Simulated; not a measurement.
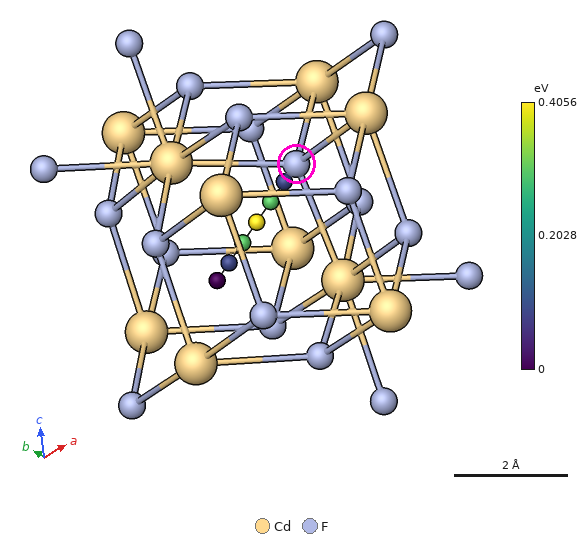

NEB run on a defect cell of composition Cd₈F₁₅ with an F vacancy (23 atoms in the cell). Images are numbered from 0 (start) to 6 (end). The start is drawn whole; smaller spheres mark the moving atoms (F) in the later images, joined by lines and coloured by the energy of the image relative to the start. The picture is a ball-and-stick view of the atoms within 4.9 Å of the middle of the path, seen slightly off an axis. The moving atom is ringed, with any periodic copies. Bonds to atoms that aren't drawn are left out.

Method: DFT, PAW plane waves, PBE. Settings: plane-wave cutoff 420 eV; k-point mesh 2 × 2 × 2; Gaussian smearing 0.1 eV; 5 movable images; climbing image; force threshold 0.05 eV/Å; iteration limit 40.

Q: Describe the path and its energy.

A: It is a vacancy jump: a nearby atom moves into the empty site and leaves its own site empty. An F atom travels furthest, 2.51 Å from end to end, along [−1 1 −1], on a straight line. At the highest image its nearest neighbour (Cd) is 2.10 Å away, against 2.29 Å at the start, and the surrounding atoms stand up to 0.17 Å off the mean of their end positions. The two ends have the same energy, and the highest point, image 3, lies 0.41 eV above the start. The band converged in 4 iterations. The largest component of the band force went from 2.7 to 0.033 eV/Å. The climbing image converged on the top of the path. Its curvatures weren't checked.

Limits of the set-up: the cell has an odd number of electrons but was run without spin polarisation; the k-point mesh may be coarse for a cell with partly filled bands; the periodic images lie only 7.6 Å apart, so the values are limited by the cell's size.

Time and hardware: the run behind this (23 atoms in its input) needed 3.2 min on 4 threads of Intel Xeon Platinum 8488C (Sapphire Rapids), with a peak memory of 2.5 GiB. Command: `dft run input.yaml --threads 4 --pin off --max-ram 8192MiB --backend cpu --events-out ev --progress --plain --runs-dir out`. The host was shared, and the program was a development build.
